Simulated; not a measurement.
System: Al₂Cu, space group P4/mmm (No. 123).

Starting cell:
```xyz
9
Lattice="0.0000 -4.0842 0.0000 0.0000 0.0000 -2.8464 12.2525 0.0000 0.0000" Properties=species:S:1:pos:R:3 pbc="T T T"
Al    1.0208    0.0000   -1.4232
Al    5.1050    0.0000   -1.4232
Al    9.1892    0.0000   -1.4232
Al   11.2313   -2.0421   -1.4232
Al    3.0629   -2.0421   -1.4232
Al    7.1471   -2.0421   -1.4232
Cu    3.0629   -4.0842    0.0000
Cu    7.1471   -4.0842    0.0000
Cu   11.2313   -4.0842    0.0000
```

Computed with an electronic-structure code: rigid slide of a crystal across a plane by tilting cell vector c, one fault a cell, unrelaxed, by plane-wave density functional theory with PAW datasets, free energies less that of the undisturbed cell; scalar-relativistic. Level: PBEsol, no spin polarisation.

```json
{"setting": "wave cutoff", "value": "420 eV"}
{"setting": "k mesh", "value": "11×16×4"}
{"setting": "occupations", "value": "Gaussian"}
{"setting": "smearing width", "value": "0.15 eV"}
{"setting": "k shift", "value": "(0, 0, 0) (mesh steps)"}
{"setting": "start", "value": "relaxed"}
{"setting": "height of the cut", "value": "0 (fraction of cell vector c)"}
{"setting": "slip vector", "value": "(1, -1) (multiples of cell vectors a and b)"}
```

The points at slip 0.6, 0.7, 0.8 and 0.9 follow from computed ones by symmetry.

What does the calculation give for the fault energy and shear traction against slip? The slip takes the values 0.0, 0.1, 0.2, 0.3, 0.4, 0.5, 0.6, 0.7, 0.8, 0.9.

The highest fault energy among the points, a lower bound to the barrier to rigid slip along this vector, is 874 mJ/m² at slip 0.3; a local minimum of 612 mJ/m² at slip 0.5 lies on this line, which needn't make it a metastable fault. The shear traction goes from 0.00 GPa at slip 0.0 to −8.31 GPa at 0.9, not monotonically, with a high of 8.31 GPa at 0.1. The spacing at cut is 2.04 Å.

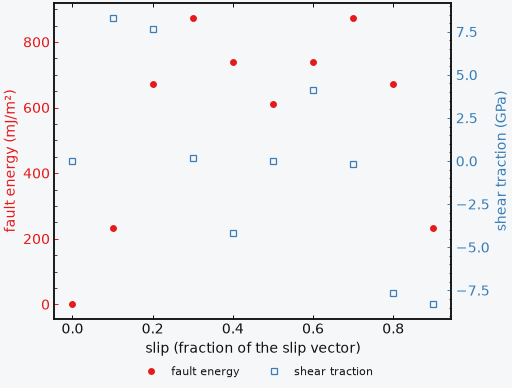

Timing: 6 of the runs behind this (PBEsol single point; inputs of 9 atoms) needed 33 s to 2 min of wall time each (median 94 s), on 2 threads of Intel Xeon at 2.7 GHz. Launch command: `dft run input.yaml --threads 2 --pin off --max-ram 5120MiB --backend cpu --events-out ev --progress --plain --runs-dir out`. The hosts were shared, so the times are rough. The program was a development build.
